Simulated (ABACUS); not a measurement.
# Geometry relaxation of BeTe (part 3 of 3)

Continued. System: BeTe (F-43m, 2 atoms in the cell). Method: Kohn-Sham DFT of a periodic cell, PBE, PseudoDojo NC SR 0.4.1 PBE standard, no spin polarisation (ABACUS 3.10.1); cutoff 1360.57 eV, 7×7×7 k-mesh, fermi-dirac of 0.05 eV. The structure derives from an entry of the Crystallography Open Database.

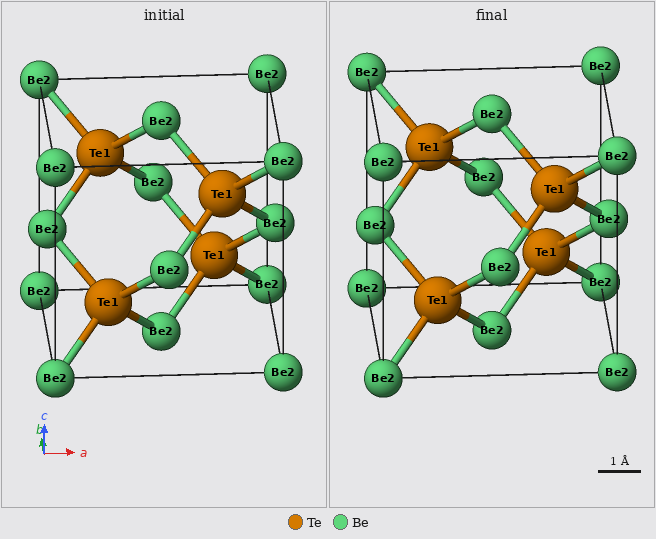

*Before (left) and after (right) the relaxation, at one scale (ball-and-stick view of the cell 4 times as large as that of the calculation, set on its symmetry axes, seen at an oblique angle).*

The energy falls by 25.4 meV per atom in 2 geometry steps. All forces vanish by symmetry, so only the cell relaxes. Pressure: 5.10 GPa at the start and 0.02 GPa at the end. No atom moves by more than 0.005 Å relative to the cell. Cell: a = b = c 5.540 → 5.683 Å (+2.6 %). Volume +8.0 %. Distances before and after: Te1–Be2 2.399 → 2.461 Å. The space group stays F-43m (No. 216). (Atoms are counted from 1 in the order of the input.)

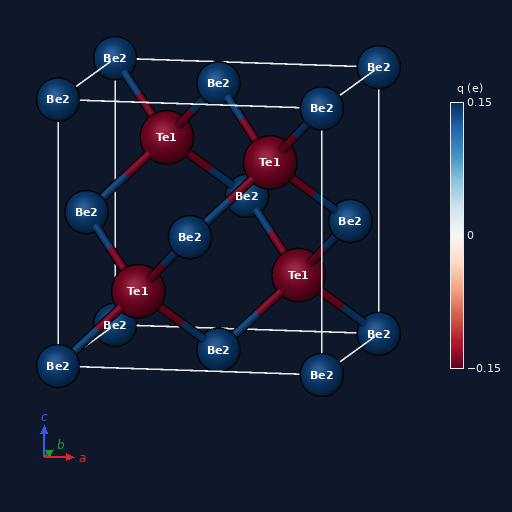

*Mulliken charges, as the colour of each atom (ball-and-stick view of the cell 4 times as large as that of the calculation, set on its symmetry axes, seen slightly off an axis; atoms are numbered from 1 in the order of the input).*

By element: Te −0.14 and Be +0.14 e.

This output came from the following input.

**Input**
```
INPUT_PARAMETERS
suffix              BeTe
calculation         cell-relax
basis_type          lcao
pseudo_dir          ./
orbital_dir         ./
symmetry            1
dft_functional      pbe
ecutwfc             100
pseudo_rcut         10
nspin               1
nbands              14
ks_solver           scalapack_gvx
smearing_method     fd
smearing_sigma      0.00367493
scf_thr             1e-07
scf_nmax            100
mixing_type         broyden
mixing_beta         0.7
cal_force           1
cal_stress          1
out_mul             1
relax_nmax          60
force_thr_ev        0.005
relax_method        cg
out_stru            1
stress_thr          1
```

**File STRU**
```
ATOMIC_SPECIES
Te 127.6000 Te.upf
Be 9.0122 Be.upf

NUMERICAL_ORBITAL
Te_confined-atom_8au_3s3p3d1f.orb
Be_confined-atom_7au_4s2p1d.orb

LATTICE_CONSTANT
1.8897261246

LATTICE_VECTORS
0.0000000000 2.7700000000 2.7700000000
2.7700000000 0.0000000000 2.7700000000
2.7700000000 2.7700000000 0.0000000000

ATOMIC_POSITIONS
Direct

Te
0.0
1
0.7500000000 0.7500000000 0.7500000000 1 1 1

Be
0.0
1
0.0000000000 0.0000000000 0.0000000000 1 1 1
```

**File KPT**
```
K_POINTS
0
Gamma
7 7 7 0 0 0
```

Command:
```bash
OMP_NUM_THREADS=1 mpirun -np 4 abacus > log
```

**Summary**

```csv
quantity,value
outcome,converged
space group (tolerance 0.01 Å),F-43m (216)
electrons treated,20
free energy,−3233.7334 eV
Fermi energy,8.497 eV
pressure,0.02 GPa
final volume,45.90 Å³
largest force (length of the vector) at the end,under 0.001 eV/Å
final cell,"a = 4.019 Å, b = 4.019 Å, c = 4.019 Å, α = 60.00°, β = 60.00°, γ = 60.00°"
hardware,"4 threads of Intel Xeon (Granite Rapids), 16 GiB of memory available, shared host"
```

**Notes**

Points of doubt noted for this run: home made orbitals.
